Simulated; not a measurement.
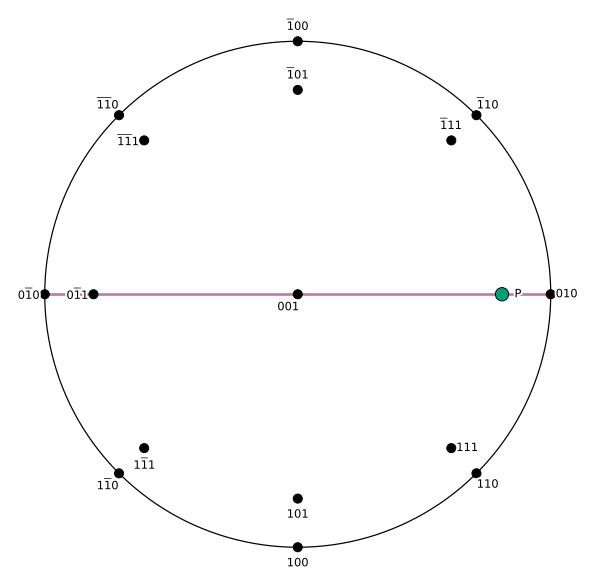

For Nb2Bi2PbO9, coordinates from a relaxation (final pressure about 4.5 GPa) with the program, DFT, PAW plane waves, pbe: stereographic projection of plane normals (upper hemisphere) centred on (0 0 1). Symmetry computed with spglib at a tolerance of 0.002 Å; standard conventional cell.

a = 5.469 Å, b = 5.480 Å, c = 25.424 Å, α = 90.00°, β = 90.00°, γ = 90.00°.

Index the pole marked P.

P is (0 1 1), 77.8° from the centre.

Which zone does the coloured great circle trace?

The zone [1 0 0]: its poles satisfy h = 0.

What is the angle between the normals of (0 −1 1) and (0 1 0), and what are their d_hkl = 1/|g|?

167.8°; d = 5.357 Å and 5.480 Å.

Time and hardware: the run behind this (14 atoms in its input) needed 2.8 min on 2 threads of Arm Neoverse V2, with a peak memory of 0.84 GiB. The host was shared, and the program was a development build.
